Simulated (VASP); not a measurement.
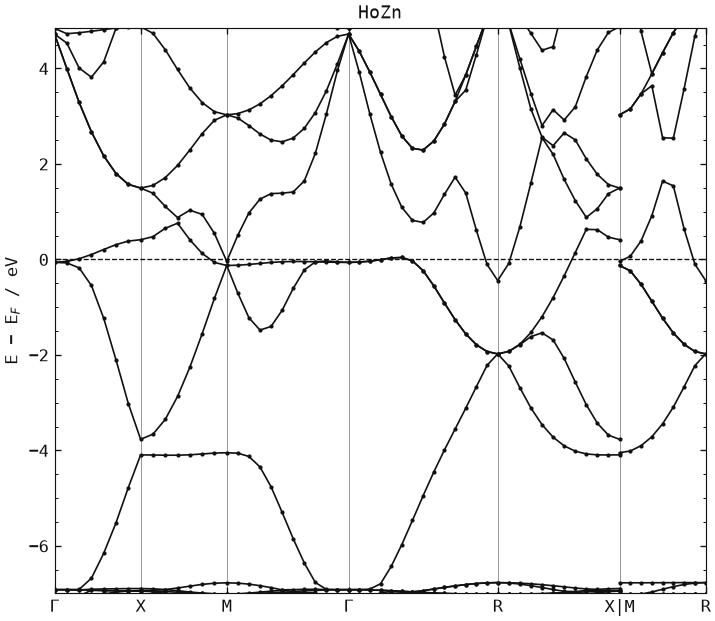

Band structure. Energies are counted from the Fermi level.

Q: What lattice type does the k path imply?

A: A simple cubic lattice: the path Γ–X–M–Γ–R–X|M–R runs through the special points of its Brillouin zone.

System: CsCl-type HoZn, space group Pm-3m, 2 atoms in the cell; cubic a = 3.548 Å.

VASP 6.6.1; PBEsol with D4 dispersion, VASP PAW PBE potentials, release 64 (Ho_3, Zn), 4f in core, no spin polarisation, no spin-orbit coupling, 8×8×8 k mesh, 520 eV cutoff, Fermi-Dirac smearing of 0.1 eV.

Q: Does this material conduct, going by its bands?

A: A metal: bands cross the Fermi level along this path.

The PAW data sets were made with another functional. The 4f electrons are frozen in the core as for a trivalent ion, so they carry no moment and show no levels. Spin-orbit coupling is left out, which matters for Ho. Bands are joined in order of energy, so crossings between the computed points show as kinks or gaps.

Time and hardware: the PBEsol+D4 band structure behind this (2 atoms in its input) needed 2.3 min of wall time on one MPI rank of AMD EPYC 7571. The host was shared with other jobs, which can slow a run.
